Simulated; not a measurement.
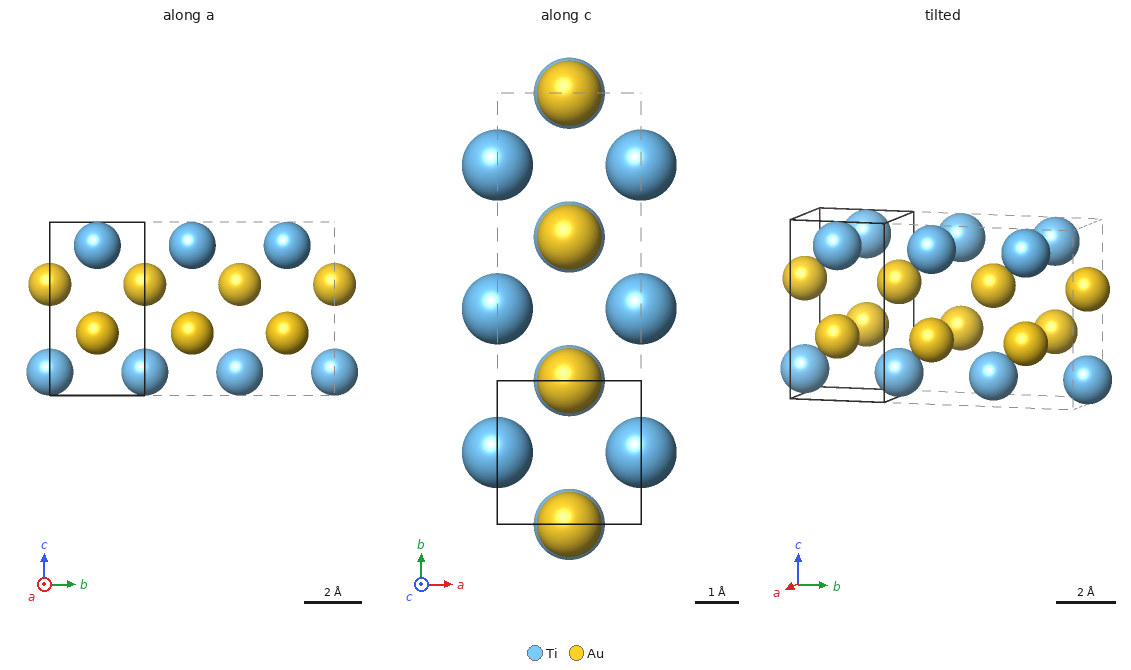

Spheres-only drawing of the structure, looking along the a axis, along the c axis and slightly off an axis. One conventional unit cell is drawn solid; the view covers 1×3×1 cells. Cell: a = 3.349 Å, b = 3.349 Å, c = 6.116 Å, α = 90.00°, β = 90.00°, γ = 90.00°.

Summary of the structure:

The formula is TiAu. Its lattice is primitive tetragonal, its space group P4/nmm (No. 129). Cell content 2 Ti, 2 Au; Z = 2.

The structure comes from a structure listed in the Materials Project. Earlier steps of the study may have refined or changed the cell and positions. An electronic-structure calculation with the program was run on it.

The PBE single point behind this (4 atoms in its input) needed 27 s of wall time on one thread of Arm Neoverse V1, with a peak memory of 0.56 GiB. The host was shared, and the program was a development build.
